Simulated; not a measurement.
# MgS: one change and its effect

System: MgS (2 atoms in the cell).
Method of run A: DFT, r2SCAN, PAW with the program's default frozen-core files, scalar-relativistic; levels at fixed fractional wave vectors of a strained or displaced cell, no spin polarisation.

The structure derives from an entry of the Crystallography Open Database. Text and figures count atoms from 1; the logs count them from 0 in places.

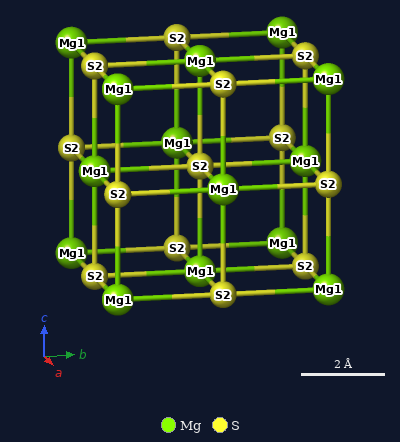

Fig. 1: The structure (ball-and-stick view of the cell 4 times as large as that of the calculation, set on its symmetry axes, seen slightly off an axis; atoms are numbered from 1 in the order of the input). Near neighbours in the crystal (not all of them lie inside the picture): Mg has 6 S at 2.60 Å; S has 6 Mg at 2.60 Å.

### Input file, run A
```yaml
crystal:
  lattice:
    - [0.0, 2.60165, 2.60165]
    - [2.60165, 0.0, 2.60165]
    - [2.60165, 2.60165, 0.0]
  atoms:
    - { symbol: Mg, position: [0.0, 0.0, 0.0] }
    - { symbol: S, position: [0.5, 0.5, 0.5] }
kpoints:
  mp_grid: { grid: [8, 8, 8] }
scf:
  occupations: { method: fixed }
  convergence: { dr2_threshold: 1.0e-10 }
hamiltonian:
  xc: r2scan
  pseudopotentials: { kind: paw }
output:
  forces: true
  stress: true
  eigenstates:
    kpoints:
      - [0.0, 0.0, 0.0]
      - [0.0, -0.5, -0.5]
      - [-0.5, 0.0, -0.5]
      - [-0.5, -0.5, 0.0]
      - [-0.5, 0.0, 0.0]
      - [0.0, -0.5, 0.0]
      - [0.0, 0.0, -0.5]
      - [-0.5, -0.5, -0.5]
  eigenvalues: true
```

Launched with:
```bash
dft run input.yaml --threads 1 --pin off --max-ram 3072MiB --backend cpu --events-out ev --progress --plain --runs-dir out
```

Hardware: 1 thread of Intel Xeon @ 2.50GHz (Skylake/Cascade Lake), 16 GiB of memory available, shared host.

### Output, shortened to warnings, some set-up lines, iterations and results (run A)
```
Basis set: ecut = 500 eV, 893 PW (Γ), exchange–correlation on 108×108×108 points (64 copies of the dense FFT grid, shifted against one another)
Symmetry: 48 space group operations
k-points: 29 of 512
Initial density: superposition of atomic densities (neutral atoms: chi_scale 0, normalization atom), corrected by the library's trained network
[...]
SCF iter   1: F=—  HF=-2835.529595 eV  |F-HF|=—  |Δ(HF+E_count)|=         —  Δρ=7.01e-3  dr2=6.59e-3  dr2_τ=7.37e-3  ethr=1.77e-3  ⟨swp⟩=4.8  Hψ=1914  notcnv=0  defer=48
SCF iter   2: F=—  HF=-2835.575786 eV  |F-HF|=—  |Δ(HF+E_count)|=   4.62e-2  Δρ=2.91e-3  dr2=2.13e-3  dr2_τ=5.26e-5  ethr=4.12e-5  ⟨swp⟩=2.1  Hψ=883  notcnv=0  defer=50
SCF iter   3: F=—  HF=-2835.576091 eV  |F-HF|=—  |Δ(HF+E_count)|=   3.05e-4  Δρ=8.58e-4  dr2=2.14e-4  dr2_τ=2.09e-5  ethr=1.33e-5  ⟨swp⟩=2.0  Hψ=515  notcnv=0  defer=52
SCF iter   4: F=—  HF=-2835.576042 eV  |F-HF|=—  |Δ(HF+E_count)|=   4.87e-5  Δρ=1.53e-4  dr2=4.76e-6  dr2_τ=4.60e-7  ethr=1.33e-6  ⟨swp⟩=2.1  Hψ=499  notcnv=0  defer=51
SCF iter   5: F=—  HF=-2835.576041 eV  |F-HF|=—  |Δ(HF+E_count)|=   1.39e-6  Δρ=1.27e-5  dr2=2.08e-8  dr2_τ=3.71e-9  ethr=2.98e-8  ⟨swp⟩=2.5  Hψ=572  notcnv=0
SCF iter   6: F=—  HF=-2835.576045 eV  |F-HF|=—  |Δ(HF+E_count)|=   3.83e-6  Δρ=5.05e-6  dr2=8.62e-9  dr2_τ=3.76e-10  ethr=1.30e-10  ⟨swp⟩=2.0  Hψ=580  notcnv=0
SCF iter   7: F=-2835.576045 eV  HF=-2835.576045 eV  |F-HF|=8.05e-11  |Δ(HF+E_count)|=   4.09e-9  Δρ=6.11e-7  dr2=7.12e-11  dr2_τ=1.84e-12  ethr=1.00e-12  ⟨swp⟩=4.3  Hψ=1869  …
SCF 1 converged in 7 iterations: F = -2835.576045 eV  dr2 = 7.12e-11
NSCF: frozen V_eff on 8 k-points
SCF converged after 7 iterations
Free energy (F): -2835.576045 eV
Harris-Foulkes:  -2835.576045 eV  (|F-HF|=8.05e-11)
Internal energy: -2835.576045 eV  (E = F + TS)
E sigma→0 (E₀):  -2835.576045 eV
Fermi energy:    6.159036 eV
--- Per-component energies (eV) ---
  E_band       = -349.385371
  E_kinetic    = 184.895712
  E_local      = -1667.167979  (includes V_loc(G=0)·N_el)
  E_nonlocal   = 123.581704
  E_hartree    = 593.955665
  E_xc         = -120.722697
  E_vxc        = -136.251796  (∫ρ·V_xc dr)
  E_paw        = -906.242453  (= ΣΔE_a)
  E_vpaw       = -49.339431  (= ΣTr[D̂ρ^β])
  E_aug_tail   = -0.000001  (compensation charges beyond the density's cutoff)
  E_vtau       = 6.985434  (kinetic-family band-sum trace: ∫τ·v_τ [+ j·A + Jᵃ·Aᵃ] dr)
  E_ewald      = -1043.740020
  E_core_change = -0.135975  (= ΣΔE_core)
  E_smearing   = -0.000000  (= −TS)
  E_closure    = 0.000000  (closes the sum)
  Σ components = -2835.576045   (vs F -2835.576045, Δ=0.00e0)
--- Forces (eV/Å), atoms counted from 1 ---
  atom   1  Mg    -0.00000000     0.00000000    -0.00000000
  atom   2  S      0.00000000    -0.00000000    -0.00000000
  max |Σ_I F_I| component: 6.66e-30 eV/Å
--- Stress (GPa, compression-positive) ---
       -0.008546       0.000000       0.000000
       -0.000000      -0.008546       0.000000
       -0.000000       0.000000      -0.008546
  P = ⅓ Tr σ = -0.0085 GPa (-0.085 kbar)
```

Run B used a changed input.

### The two runs side by side

```tsv
quantity	run A	run B
outcome	converged	converged
free energy per atom (eV)	−1417.7880	−1417.7878
gap on the mesh (eV)	3.46	3.46
pressure (GPa)	−0.01	0.00
largest force (eV/Å)	0.000	0.049
SCF iterations	7	7
irreducible k-points	29	65
plane waves at Γ	893	893
wall time (shared host)	2.8 s	7.1 s
```

What was changed in the input?

The change (lines with − go, lines with + come):
```diff
-    - { symbol: Mg, position: [0.0, 0.0, 0.0] }
+    - { symbol: Mg, position: [-0.001921857283, -0.001921857283, -0.001921857283] }
```

With the same functional and potentials, run B lies 0.21 meV per atom higher. The largest force goes from 0.000 to 0.049 eV/Å. The number of SCF iterations is the same. The irreducible k-points go from 29 to 65. On the same kind of shared host run B took about 2.6 times as long.

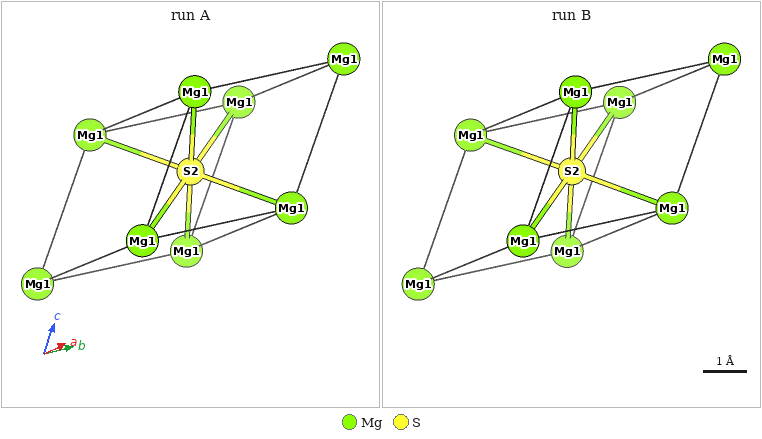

Fig. 2: The two input geometries at one scale (ball-and-stick view of the cell of the calculation, seen at an oblique angle). The largest moves, 0.009 Å, are those of Mg1 and S2. Largest moves by element: Mg 0.009 Å, S 0.009 Å. The lattice vectors keep their values. Among the contacts that change: Mg1–S2 2.602 → 2.612 Å.

### Output, shortened to warnings, some set-up lines, iterations and results (run B)
```
Basis set: ecut = 500 eV, 893 PW (Γ), exchange–correlation on 108×108×108 points (64 copies of the dense FFT grid, shifted against one another)
Symmetry: 6 space group operations
k-points: 65 of 512 (time reversal used)
Initial density: superposition of atomic densities (neutral atoms: chi_scale 0, normalization atom), corrected by the library's trained network
[...]
SCF iter   1: F=—  HF=-2835.529174 eV  |F-HF|=—  |Δ(HF+E_count)|=         —  Δρ=7.01e-3  dr2=6.60e-3  dr2_τ=7.37e-3  ethr=1.77e-3  ⟨swp⟩=4.8  Hψ=4308  notcnv=0  defer=112
SCF iter   2: F=—  HF=-2835.575358 eV  |F-HF|=—  |Δ(HF+E_count)|=   4.62e-2  Δρ=2.90e-3  dr2=2.13e-3  dr2_τ=5.29e-5  ethr=4.13e-5  ⟨swp⟩=2.2  Hψ=1974  notcnv=0  defer=117
SCF iter   3: F=—  HF=-2835.575663 eV  |F-HF|=—  |Δ(HF+E_count)|=   3.05e-4  Δρ=8.58e-4  dr2=2.13e-4  dr2_τ=2.08e-5  ethr=1.33e-5  ⟨swp⟩=2.0  Hψ=1153  notcnv=0  defer=121
SCF iter   4: F=—  HF=-2835.575615 eV  |F-HF|=—  |Δ(HF+E_count)|=   4.79e-5  Δρ=1.53e-4  dr2=4.75e-6  dr2_τ=4.63e-7  ethr=1.33e-6  ⟨swp⟩=2.0  Hψ=1116  notcnv=0  defer=119
SCF iter   5: F=—  HF=-2835.575617 eV  |F-HF|=—  |Δ(HF+E_count)|=   1.55e-6  Δρ=1.27e-5  dr2=2.01e-8  dr2_τ=3.80e-9  ethr=2.97e-8  ⟨swp⟩=2.5  Hψ=1288  notcnv=0
SCF iter   6: F=—  HF=-2835.575617 eV  |F-HF|=—  |Δ(HF+E_count)|=   2.79e-7  Δρ=5.14e-6  dr2=9.12e-9  dr2_τ=3.96e-10  ethr=1.26e-10  ⟨swp⟩=2.0  Hψ=1300  notcnv=0
SCF iter   7: F=-2835.575617 eV  HF=-2835.575617 eV  |F-HF|=9.00e-11  |Δ(HF+E_count)|=   4.17e-9  Δρ=6.42e-7  dr2=7.16e-11  dr2_τ=1.50e-12  ethr=1.00e-12  ⟨swp⟩=4.2  Hψ=4048  …
SCF 1 converged in 7 iterations: F = -2835.575617 eV  dr2 = 7.16e-11
NSCF: frozen V_eff on 8 k-points
SCF converged after 7 iterations
Free energy (F): -2835.575617 eV
Harris-Foulkes:  -2835.575617 eV  (|F-HF|=9.00e-11)
Internal energy: -2835.575617 eV  (E = F + TS)
E sigma→0 (E₀):  -2835.575617 eV
Fermi energy:    6.159152 eV
--- Per-component energies (eV) ---
  E_band       = -349.384001
  E_kinetic    = 184.897766
  E_local      = -1667.201066  (includes V_loc(G=0)·N_el)
  E_nonlocal   = 123.582093
  E_hartree    = 593.971593
  E_xc         = -120.723527
  E_vxc        = -136.252989  (∫ρ·V_xc dr)
  E_paw        = -906.241891  (= ΣΔE_a)
  E_vpaw       = -49.338132  (= ΣTr[D̂ρ^β])
  E_aug_tail   = -0.000001  (compensation charges beyond the density's cutoff)
  E_vtau       = 6.985507  (kinetic-family band-sum trace: ∫τ·v_τ [+ j·A + Jᵃ·Aᵃ] dr)
  E_ewald      = -1043.724608
  E_core_change = -0.135975  (= ΣΔE_core)
  E_smearing   = -0.000000  (= −TS)
  E_closure    = 0.000000  (closes the sum)
  Σ components = -2835.575617   (vs F -2835.575617, Δ=0.00e0)
--- Forces (eV/Å), atoms counted from 1 ---
  atom   1  Mg     0.02849535     0.02849535     0.02849535
  atom   2  S     -0.02846161    -0.02846161    -0.02846161
  max |Σ_I F_I| component: 3.37e-5 eV/Å
--- Stress (GPa, compression-positive) ---
        0.001611      -0.001321      -0.001321
       -0.001321       0.001611      -0.001321
       -0.001321      -0.001321       0.001611
  P = ⅓ Tr σ = 0.0016 GPa (0.016 kbar)
```
